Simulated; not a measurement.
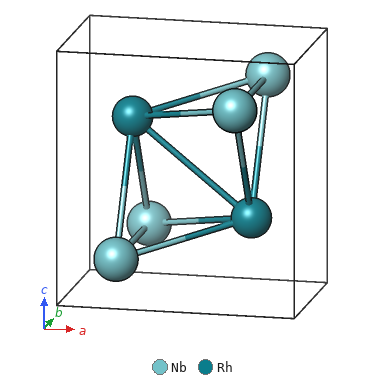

System: NbRh, space group Pmma (No. 51). The picture shows the conventional cell.

Starting cell:
```
Nb Rh
1.0
     4.51700    0.00000    0.00000
     0.00000    2.80300    0.00000
     0.00000    0.00000    4.86430
Nb Rh
2 2
Direct
  0.25000 0.00000 0.19510
  0.75000 0.00000 0.80490
  0.25000 0.50000 0.68670
  0.75000 0.50000 0.31330
```

Calculation: volume, enthalpy and cell of a crystal along a series of hydrostatic pressures at zero temperature, keeping its symmetry; changes are against the given cell; the k mesh follows the cell and the gap; plane waves with PAW datasets, Γ-centred k mesh. Level: PBEsol, no spin polarisation.

wave cutoff 420 eV; occupations Gaussian; k mesh at zero pressure 10×16×10; smearing width at zero pressure 0.1 eV.

Describe the result: the volume change and change of a against applied pressure. The applied pressure takes the values −2, 0, 2, 5, 10, 20, 40 GPa.

The volume change falls from 0.86 % at applied pressure −2 GPa to −11.95 % at 40 GPa. The change of a falls from 0.28 % at applied pressure −2 GPa to −4.15 % at 40 GPa. The solid is metallic at every point.

```csv
applied pressure (GPa),volume change (%),change of a (%)
-2,0.86,0.28
0,0.00,0.00
2,-0.80,-0.28
5,-1.98,-0.67
10,-3.79,-1.27
20,-6.94,-2.35
40,-11.95,-4.15
```

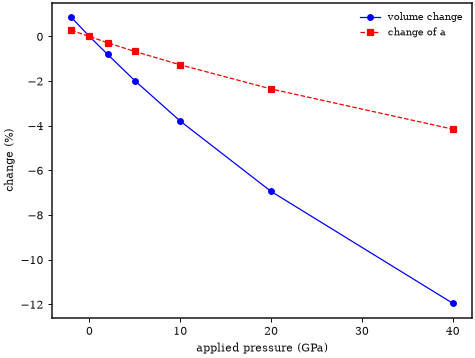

Cost: 7 timed runs behind this (inputs of 4 atoms) needed 65 s to 1.8 min of wall time each (median 80 s), on one thread of Intel Xeon 6975P-C (Granite Rapids) or virtual AMD Turin (Zen 5). Of these: PBEsol cell relaxation, 1.8 min. Launch command: `dft run input.yaml --threads 1 --pin off --max-ram 2560MiB --backend cpu --events-out ev --progress --plain --runs-dir out`. The hosts were shared, and the program was a development build.
